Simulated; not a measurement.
A series of calculations on MoP

**1. Relaxation**

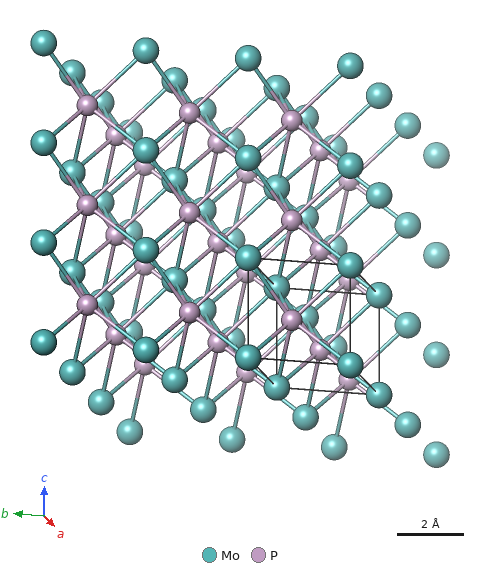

Starting structure of a crystal of MoP (set up in P-6m2). The picture is a ball-and-stick view of the cell of the calculation, repeated 3 × 3 × 3 with one cell outlined, seen from a free direction.

These are results of DFT PBE, scalar-relativistic, plane waves, PAW, not measurements.

Input file:
```yaml
crystal:
  lattice:
    - [3.2230000535, 0.0, 0.0]
    - [-1.6115000268, 2.7911999227, 0.0]
    - [0.0, 0.0, 3.191]
  atoms:
    - { symbol: Mo, position: [0.0, 0.0, 0.0] }
    - { symbol: P, position: [0.3333333333, 0.6666666667, 0.5] }
basis:
  ecutwfc: 420
kpoints:
  mp_grid: { grid: [18, 18, 14] }
hamiltonian:
  xc: pbe
scf:
  occupations: { method: gaussian, width: 0.1 }
output:
  forces: true
  stress: true
  eigenvalues: true
  write_density: true
  write_potential: true
  elf: true
  volumetric_format: npy
relax:
  adjacent_minimum: "off"
  f_tol: 0.005
  max_steps: 80
  cell: { stress_tol: 0.05 }
```

Launched with:
```bash
dft run input.yaml --threads 1 --pin off --max-ram 2560MiB --backend cpu --events-out ev --progress --plain --runs-dir out
```

Q: Where does the relaxation end?

A: The atoms keep their places relative to the cell (all moves are under 0.005 Å). Cell: a = b 3.223 → 3.241 Å (+0.6 %), c 3.191 → 3.195 Å (+0.1 %). Volume +1.3 %. Among the contacts that change: Mo1–P2 2.451 → 2.460 Å. The space group stays P-6m2 (No. 187). Over 2 accepted moves (3 points after the start) the energy falls by 1.5 meV per atom. All forces vanish by symmetry, so only the cell relaxes. Pressure: 2.69 GPa at the start and −0.01 GPa at the end. The SCF was repeated once at an unchanged geometry on a basis and grid sized afresh for the cell, which shifted the energy by less than 0.05 meV per atom at most. The run took 44 s on 1 thread of Intel(R) Xeon(R) Platinum 8375C CPU @ 2.90GHz (Ice Lake), on a shared host, peak memory 0.5 GiB.

**2. Relaxation**

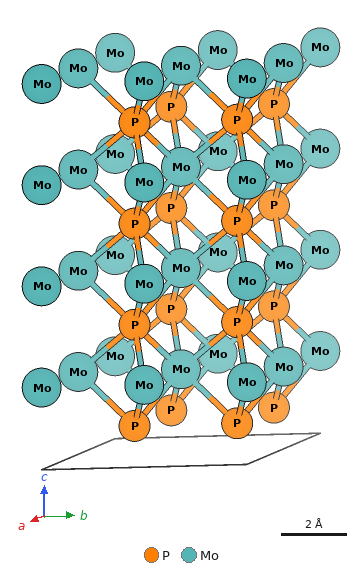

A slab of composition MoP (cut from the P-6m2 phase), before the relaxation. The picture is a ball-and-stick view of the 2 × 2 repeat of the cell, outlined in the plane, without the vacuum, seen slightly off an axis.

Case: (0 0 1) slab, atoms relaxed. The slab is the (0 0 1) face of MoP.

Method: DFT PBE, scalar-relativistic, plane waves, PAW.

Input
```yaml
crystal:
  lattice:
    - [3.2410431069, 0.0, 0.0]
    - [-1.6205215534, 2.8068256653, 0.0]
    - [0.0, 0.0, 26.1832933161]
  atoms:
    - { symbol: P, position: [0.3333333333, 0.6666666667, 0.2864421946] }
    - { symbol: Mo, position: [0.0, 0.0, 0.3474587104] }
    - { symbol: P, position: [0.3333333333, 0.6666666667, 0.4084752263] }
    - { symbol: Mo, position: [0.0, 0.0, 0.4694917421] }
    - { symbol: P, position: [0.3333333333, 0.6666666667, 0.5305082579] }
    - { symbol: Mo, position: [0.0, 0.0, 0.5915247737] }
    - { symbol: P, position: [0.3333333333, 0.6666666667, 0.6525412896] }
    - { symbol: Mo, position: [0.0, 0.0, 0.7135578054] }
basis:
  ecutwfc: 420
kpoints:
  mp_grid: { grid: [12, 12, 1] }
hamiltonian:
  xc: pbe
scf:
  occupations: { method: gaussian, width: 0.1 }
output:
  forces: true
  eigenvalues: true
  write_density: true
  write_potential: true
  elf: true
  volumetric_format: npy
relax:
  adjacent_minimum: "off"
  f_tol: 0.02
  max_steps: 60
efield:
  axis: 3
  dipole_correction: true
  ramp_width: 0.04
```

Launched with:
```bash
dft run input.yaml --threads 1 --pin off --max-ram 2560MiB --backend cpu --events-out ev --progress --plain --runs-dir out
```

Predict the outcome.

Answer. The largest move relative to the layer's centre is that of Mo8, 0.11 Å along the normal (−c). By element the largest moves are Mo 0.11 Å, P 0.09 Å. The cell stays as it was. Near-neighbour distances that change, for instance: P7–Mo8 2.460 → 2.339 Å, Mo6–P7 2.460 → 2.512 Å, Mo2–P3 2.460 → 2.483 Å, Mo4–P5 2.460 → 2.472 Å. Among the angles between lasting bonds that change: Mo8–P7–Mo8 82.4° → 87.7°, P7–Mo8–P7 82.4° → 87.7°, Mo6–P7–Mo8 81.0° → 78.7°. The energy falls by 0.217 eV per cell of the calculation in 4 geometry steps. The largest force component goes from 2.1 to 0.0039 eV/Å. The run took 94 s on 1 thread of Intel(R) Xeon(R) Platinum 8375C CPU @ 2.90GHz (Ice Lake), on a shared host, peak memory 0.56 GiB.

After the run, drawn alike:

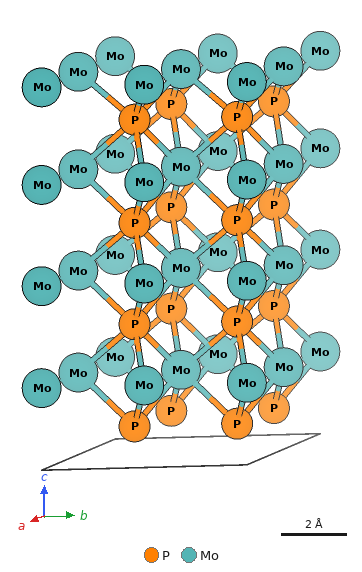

**3. A change**

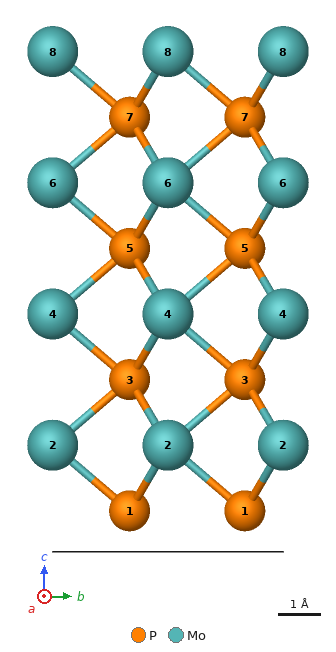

Reference structure: a (0 0 1) slab of MoP as cut from the relaxed bulk. The picture is a ball-and-stick view of the 2 × 2 repeat of the cell, outlined in the plane, without the vacuum, seen along the a axis.

The calculation used DFT PBE, scalar-relativistic, plane waves, PAW. Set-up: plane-wave cutoff 420 eV; occupations gaussian; smearing width 0.1 eV; no spin polarisation. The k-mesh is chosen for each cell (12×12×11, 12×12×1).

Now this is done to it. The atoms of the slab are relaxed at the bulk's in-plane cell.

Input file:

The input is the one shown above.

Question: What does the calculation give for the changed structure?

Answer: The surface energy (mean of the two faces) falls from 2.96 to 2.76 J/m². The top spacing, between the Mo and P planes, goes from 1.60 to 1.40 Å (−12.1 %), the bottom one (P to Mo) from 1.60 to 1.59 Å (−0.3 %). The cell doesn't change. Mo8 moves most relative to the layer's centre: 0.11 Å along the normal (−c). By element the largest moves are Mo 0.11 Å, P 0.09 Å. Some distances before and after: Mo–P 2.460 → 2.339 to 2.512 Å.

Drawn alike, the variant:

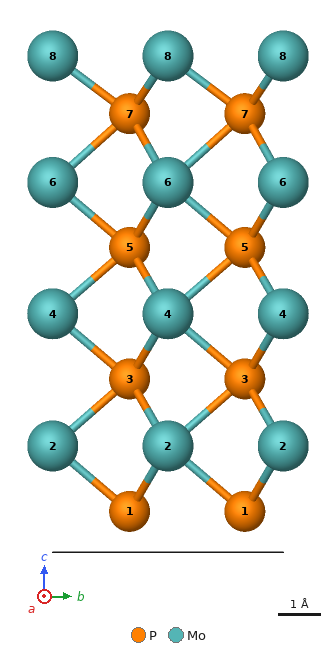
